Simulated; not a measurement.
**Pt: a changed input and its effect**

System: Pt (P2₁/m, 2 atoms in the cell).
Method of run A: DFT, PBEsol, dispersion d3bjatm, plane waves, PAW, PAW set soft_1, no spin polarisation.

The structure derives from an entry of the Crystallography Open Database. Text and figures count atoms from 1; the logs count them from 0 in places.

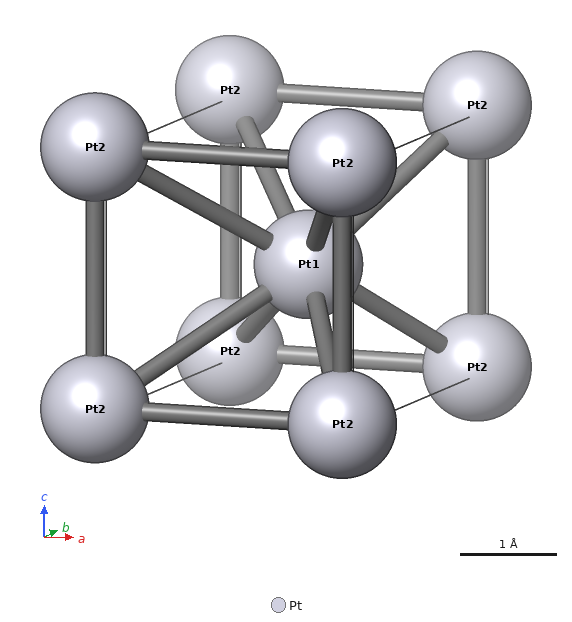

The structure as given in the input (ball-and-stick view of the cell of the calculation, set on other vectors, seen slightly off an axis; atoms are numbered from 1 in the order of the input). An atom can appear more than once, as a periodic image. Near neighbours in the periodic cell (some may lie outside the picture): Pt has 12 Pt at 2.62 to 2.93 Å.

The input, run A:
```yaml
crystal:
  lattice:
    - [0.0, -1.9589709029, -1.9589709029]
    - [0.0, 1.9589709029, -1.9589709029]
    - [3.9179418058, 0.0, 0.0]
  atoms:
    - { symbol: Pt, position: [0.5453299229, 0.4886675193, 0.5] }
    - { symbol: Pt, position: [-0.0453299229, 0.0113324807, 0.0] }
basis:
  ecutwfc: 420
kpoints:
  mp_grid: { grid: [16, 16, 12] }
hamiltonian:
  xc: pbesol
  pseudopotentials: { kind: paw, paw: { folder: soft_1 } }
  dispersion: d3bjatm
scf:
  occupations: { method: gaussian, width: 0.15 }
  algorithm: direct_min
output:
  forces: true
  eigenvalues: true
  stress: true
```

Command:
```bash
dft run input.yaml --threads 2 --pin off --max-ram 4096MiB --backend cpu --events-out ev --progress --plain --runs-dir out
```

Hardware: 2 threads of Arm Neoverse N1, 98 GiB of memory available, shared host.

Output, shortened to warnings, some set-up lines, iterations and results (run A):
```
Warning: [file] the record states the generating functional pbe (its physics header spells it `PBE`), which answers neither for hamiltonian.xc's functional nor for the pbesol family's — results may be inconsistent (PPs are generated against a specific XC)
Basis set: ecut = 420 eV, 585 PW (Γ), exchange–correlation on 40×40×54 points (8 copies of the dense FFT grid, shifted against one another)
Symmetry: 4 space group operations
k-points: 910 of 3072
Initial density: superposition of atomic densities (chi_scale 0.1, normalization cell)
[...]
SCF iter   1: F=—  HF=-24772.698418 eV  |F-HF|=—  |Δ(HF+E_count)|=         —  Δρ=9.26e-2  dr2=2.41e0  ethr=6.70e-3  ⟨swp⟩=2.2  Hψ=94742  notcnv=0
SCF iter   2: F=—  HF=-24772.151798 eV  |F-HF|=—  |Δ(HF+E_count)|=   5.47e-1  Δρ=5.17e-2  dr2=7.23e-1  ethr=6.70e-3  ⟨swp⟩=3.2  Hψ=56437  notcnv=0  defer=23
SCF iter   3: F=—  HF=-24771.889531 eV  |F-HF|=—  |Δ(HF+E_count)|=   2.62e-1  Δρ=1.90e-3  dr2=6.08e-4  ethr=1.57e-6  ⟨swp⟩=3.0  Hψ=84142  notcnv=0  defer=1
SCF iter   4: F=—  HF=-24771.889267 eV  |F-HF|=—  |Δ(HF+E_count)|=   2.65e-4  Δρ=1.72e-4  dr2=1.12e-5  ethr=1.57e-6  ⟨swp⟩=3.0  Hψ=40390  notcnv=0  defer=1
SCF iter   5: F=—  HF=-24771.889262 eV  |F-HF|=—  |Δ(HF+E_count)|=   4.77e-6  Δρ=1.85e-5  dr2=6.20e-8  ethr=3.12e-8  ⟨swp⟩=3.0  Hψ=43359  notcnv=0  defer=1
SCF iter   6: F=-24771.889262 eV  HF=-24771.889262 eV  |F-HF|=4.44e-10  |Δ(HF+E_count)|=   7.37e-9  Δρ=1.87e-6  dr2=5.69e-10  ethr=1.72e-10  ⟨swp⟩=3.0  Hψ=48597  notcnv=0  …
SCF 1 converged in 6 iterations: F = -24771.889262 eV  dr2 = 5.69e-10
  Residual-converged pass: ⟨swp⟩=3.0  Hψ=39297  notcnv=0  max |occ|·‖R‖ = 6.7e-6 eV (tolerance 6.7e-6 eV)  dr2=6.22e-10  dr2_onsite=3.25e-11  max |Δocc| = 4.1e-9
SCF converged after 6 iterations
Stability not checked: this state was not tested for a lower state beside it, because a direct minimisation reached the state, and no test of it is asked (direct_minimisation; see scf.lower_state_search)
Free energy (F): -24771.889262 eV
Harris-Foulkes:  -24771.889262 eV  (|F-HF|=4.44e-10)
Internal energy: -24771.849378 eV  (E = F + TS)
E sigma→0 (E₀):  -24771.869320 eV
Entropy (-TS):   -0.039883 eV (-19.942 meV/atom)
Fermi energy:    23.337544 eV
--- Per-component energies (eV) ---
  E_band       = -261.665916
  E_kinetic    = 1194.915547
  E_local      = -2865.192478  (includes V_loc(G=0)·N_el)
  E_nonlocal   = 414.563231
  E_hartree    = 1088.456057
  E_xc         = -462.549711
  E_vxc        = -542.501273  (∫ρ·V_xc dr)
  E_paw        = -18691.965499  (= ΣΔE_a)
  E_vpaw       = -640.364790  (= ΣTr[D̂ρ^β])
  E_aug_tail   = 0.002187  (compensation charges beyond the density's cutoff)
  E_ewald      = -5449.372087
  E_disp       = -1.280689  (pairwise vdW)
  E_core_change = 0.574062  (= ΣΔE_core)
  E_smearing   = -0.039883  (= −TS)
  E_closure    = 0.000000  (closes the sum)
  Σ components = -24771.889262   (vs F -24771.889262, Δ=0.00e0)
--- Forces (eV/Å), atoms counted from 1 ---
  atom   1  Pt     0.00000000     1.18435402     0.50784454
  atom   2  Pt     0.00000000    -1.18435402    -0.50784454
  max |Σ_I F_I| component: 0.00e0 eV/Å
--- Stress (GPa, compression-positive) ---
        2.430310       0.000000       0.000000
        0.000000      -1.449640      -1.450055
        0.000000      -1.450055      -4.323438
  P = ⅓ Tr σ = -1.1143 GPa (-11.143 kbar)
```

The input of run B differs as follows (lines with − go, lines with + come):
```diff
-  dispersion: d3bjatm
-  algorithm: direct_min
```

Predict how the results change.

The total energies belong to different models, so their difference says nothing on which is more stable or more accurate. The pressure goes from −1.11 to 4.55 GPa. The dispersion correction adds attraction between all atoms, which pulls the cell inwards and lowers the pressure. On the same kind of shared host run B took about 0.22 times as long.

Output, shortened to warnings, some set-up lines, iterations and results (run B):
```
Warning: [file] the record states the generating functional pbe (its physics header spells it `PBE`), which answers neither for hamiltonian.xc's functional nor for the pbesol family's — results may be inconsistent (PPs are generated against a specific XC)
Basis set: ecut = 420 eV, 585 PW (Γ), exchange–correlation on 40×40×54 points (8 copies of the dense FFT grid, shifted against one another)
Symmetry: 4 space group operations
k-points: 910 of 3072
Initial density: superposition of atomic densities (chi_scale 0.1, normalization cell)
[...]
SCF iter   1: F=—  HF=-24771.417442 eV  |F-HF|=—  |Δ(HF+E_count)|=         —  Δρ=9.26e-2  dr2=2.41e0  ethr=3.10e-3  ⟨swp⟩=4.2  Hψ=73759  notcnv=0
SCF iter   2: F=—  HF=-24770.810110 eV  |F-HF|=—  |Δ(HF+E_count)|=   6.07e-1  Δρ=4.82e-2  dr2=6.41e-1  ethr=3.10e-3  ⟨swp⟩=2.8  Hψ=38454  notcnv=0
SCF iter   3: F=—  HF=-24770.608732 eV  |F-HF|=—  |Δ(HF+E_count)|=   2.01e-1  Δρ=6.63e-3  dr2=6.60e-3  ethr=1.78e-3  ⟨swp⟩=2.0  Hψ=32365  notcnv=0
SCF iter   4: F=—  HF=-24770.608570 eV  |F-HF|=—  |Δ(HF+E_count)|=   1.62e-4  Δρ=9.37e-4  dr2=2.40e-4  ethr=1.83e-5  ⟨swp⟩=1.1  Hψ=27366  notcnv=0
SCF iter   5: F=—  HF=-24770.608570 eV  |F-HF|=—  |Δ(HF+E_count)|=   7.85e-8  Δρ=2.53e-4  dr2=1.33e-5  ethr=6.67e-7  ⟨swp⟩=2.1  Hψ=28561  notcnv=0
SCF iter   6: F=—  HF=-24770.608573 eV  |F-HF|=—  |Δ(HF+E_count)|=   2.84e-6  Δρ=4.26e-5  dr2=3.52e-7  ethr=3.69e-8  ⟨swp⟩=2.0  Hψ=30071  notcnv=0
SCF iter   7: F=-24770.608573 eV  HF=-24770.608573 eV  |F-HF|=2.26e-9  |Δ(HF+E_count)|=  1.46e-11  Δρ=7.63e-6  dr2=9.32e-9  ethr=2.78e-10  ⟨swp⟩=4.2  Hψ=67681  notcnv=0
SCF 1 converged in 7 iterations: F = -24770.608573 eV  dr2 = 9.32e-9
SCF converged after 7 iterations
Free energy (F): -24770.608573 eV
Harris-Foulkes:  -24770.608573 eV  (|F-HF|=2.26e-9)
Internal energy: -24770.568690 eV  (E = F + TS)
E sigma→0 (E₀):  -24770.588632 eV
Entropy (-TS):   -0.039883 eV (-19.942 meV/atom)
Fermi energy:    23.337532 eV
--- Per-component energies (eV) ---
  E_band       = -261.666548
  E_kinetic    = 1194.915905
  E_local      = -2865.194038  (includes V_loc(G=0)·N_el)
  E_nonlocal   = 414.563705
  E_hartree    = 1088.457097
  E_xc         = -462.549713
  E_vxc        = -542.501270  (∫ρ·V_xc dr)
  E_paw        = -18691.965809  (= ΣΔE_a)
  E_vpaw       = -640.365260  (= ΣTr[D̂ρ^β])
  E_aug_tail   = 0.002187  (compensation charges beyond the density's cutoff)
  E_ewald      = -5449.372087
  E_core_change = 0.574062  (= ΣΔE_core)
  E_smearing   = -0.039883  (= −TS)
  E_closure    = 0.000000  (closes the sum)
  Σ components = -24770.608573   (vs F -24770.608573, Δ=0.00e0)
--- Forces (eV/Å), atoms counted from 1 ---
  atom   1  Pt     0.00000000     1.18222525     0.50659320
  atom   2  Pt     0.00000000    -1.18222525    -0.50659320
  max |Σ_I F_I| component: 2.22e-16 eV/Å
--- Stress (GPa, compression-positive) ---
        8.092622       0.000000       0.000000
        0.000000       4.221196      -1.442599
        0.000000      -1.442599       1.345577
  P = ⅓ Tr σ = 4.5531 GPa (45.531 kbar)
```

The two runs side by side:

```csv
quantity,run A,run B
outcome,converged,converged
free energy per atom (eV),−12385.9446,−12385.3043
"energy per atom, smearing taken to zero (eV)",−12385.9347,−12385.2943
gap on the mesh (eV),0.00,0.00
pressure (GPa),−1.11,4.55
largest force (eV/Å),1.289,1.286
irreducible k-points,910,910
plane waves at Γ,585,585
SCF iterations,–,7
wall time (shared host),1.8 min,23 s
```

For both runs: Warnings: the PAW datasets were made with another functional. Spin–orbit coupling is left out, which matters for Pt.
